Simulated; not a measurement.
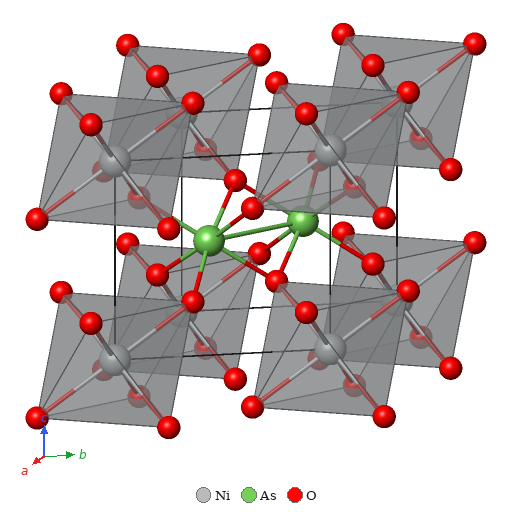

System: NiAs₂O₆, space group P-31m (No. 162). The picture shows the cell.

The given structure:
```
CELL_PARAMETERS angstrom
4.77613 0.00000 0.00000
-2.38806 4.13625 0.00000
0.00000 0.00000 4.42010
ATOMIC_POSITIONS crystal
Ni 0.00000 0.00000 0.00000
As 0.33333 0.66667 0.50000
As 0.66667 0.33333 0.50000
O 0.36123 0.36123 0.72796
O 0.63877 0.00000 0.72796
O 0.00000 0.63877 0.72796
O 0.36123 0.00000 0.27204
O 0.00000 0.36123 0.27204
O 0.63877 0.63877 0.27204
```

One of the inputs:
```
crystal:
  lattice:
    - [4.7761260733, 0.0, 0.0]
    - [-2.3880630366, 4.1362465111, 0.0]
    - [0.0, 0.0, 4.42010369]
  atoms:
    - { symbol: Ni, position: [0.0, 0.0, 0.0], spin: 2.0 }
    - { symbol: As, position: [0.3333333333, 0.6666666667, 0.5] }
    - { symbol: As, position: [0.6666666667, 0.3333333333, 0.5] }
    - { symbol: O, position: [0.36122723, 0.36122723, 0.72796343] }
    - { symbol: O, position: [0.63877277, 0.0, 0.72796343] }
    - { symbol: O, position: [0.0, 0.63877277, 0.72796343] }
    - { symbol: O, position: [0.36122723, 0.0, 0.27203657] }
    - { symbol: O, position: [0.0, 0.36122723, 0.27203657] }
    - { symbol: O, position: [0.63877277, 0.63877277, 0.27203657] }
basis:
  ecutwfc: 500
kpoints:
  mp_grid: { grid: [6, 6, 6] }
hamiltonian:
  xc: r2scan
scf:
  occupations: { method: gaussian, width: 0.02 }
output:
  forces: true
  stress: true
  eigenvalues: true
  populations: true
magnetization:
  spin_polarized: true
```

Launched with:
```bash
dft run input.yaml --threads 2 --pin off --max-ram 5120MiB --backend cpu --events-out ev --progress --plain --runs-dir out
```

How it was computed, with an electronic-structure code: several magnetic starts of one crystal ranked at fixed atoms, signs over the magnetic atoms (u up, d down); plane-wave DFT of a periodic cell. Level: r2SCAN.

- cell charge: 0 e
- exact exchange fraction: 0
- potentials: PAW default
- wave cutoff: 500 eV
- k mesh: 6x6x6
- occupation rule: Gaussian
- occupation width: 0.02 eV

Describe the result: the energy above the lowest of each magnetic start. The cases: non-magnetic; ferromagnetic.

Among these starts the lowest is ferromagnetic; non-magnetic is 198 meV/atom higher. The largest site moment, in μB, is 0.000 for non-magnetic and 1.712 for ferromagnetic. The final order is non-magnetic for non-magnetic and ferromagnetic for ferromagnetic.

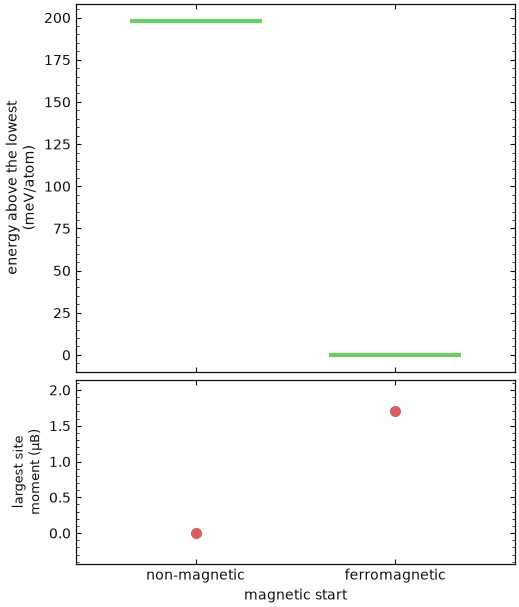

Note: not tested for a lower state; the state may not be the lowest.

Cost: of two timed runs behind this (r2SCAN single point; inputs of 9 atoms), the shorter needed 8.2 s of wall time and the longer 29 s, on 2 threads of AMD EPYC 7B13 (Zen 3). The hosts were shared with other jobs. The program was a development build.
